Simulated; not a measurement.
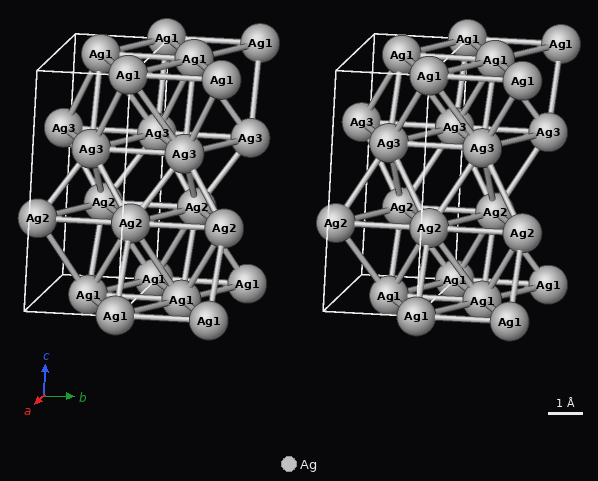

Two geometries of crystalline Ag (set up in P1), drawn at one scale. One is the start of a relaxation, the other its converged end. The picture is a ball-and-stick view of the larger cell on standard axes (2 times the calculation's cell), repeated 1 × 2 × 1 with one cell outlined, seen slightly off an axis.

Computed with DFT PBEsol, scalar-relativistic, plane waves, PAW. Set-up: plane-wave cutoff 420 eV; k-point mesh 12 × 12 × 12; occupations gaussian; smearing width 0.15 eV; no spin polarisation; atoms relaxed in a fixed cell; force threshold 0.01 eV/Å; at most 80 steps.

Which of the two is the end point?

Answer. The right one is the relaxed one. Case: all atoms moved at random, sigma 0.1 Å for each component; relaxed back. Over 2 accepted moves (3 points after the start) the energy falls by 109 meV per atom. Largest force component: 2.3 eV/Å at the start, 0.0083 eV/Å at the end. 1 step only repeated the SCF at the same geometry. The atom that moves furthest is Ag3 (0.18 Å along [1 −1 2]). The cell stays as it was. Some distances before and after: Ag2–Ag3 2.594 → 2.867 Å, Ag2–Ag3 (another image) 2.617 → 2.873 Å, Ag1–Ag3 3.076 → 2.865 Å, Ag1–Ag3 (another image) 3.025 → 2.861 Å. Within 0.06 Å the space group is P1 at the start and R-3m at the end; at a tighter tolerance it can be lower. The run took 2 min on 2 threads of Intel(R) Xeon(R) 6975P-C (Granite Rapids), on a shared host, peak memory 1.3 GiB.
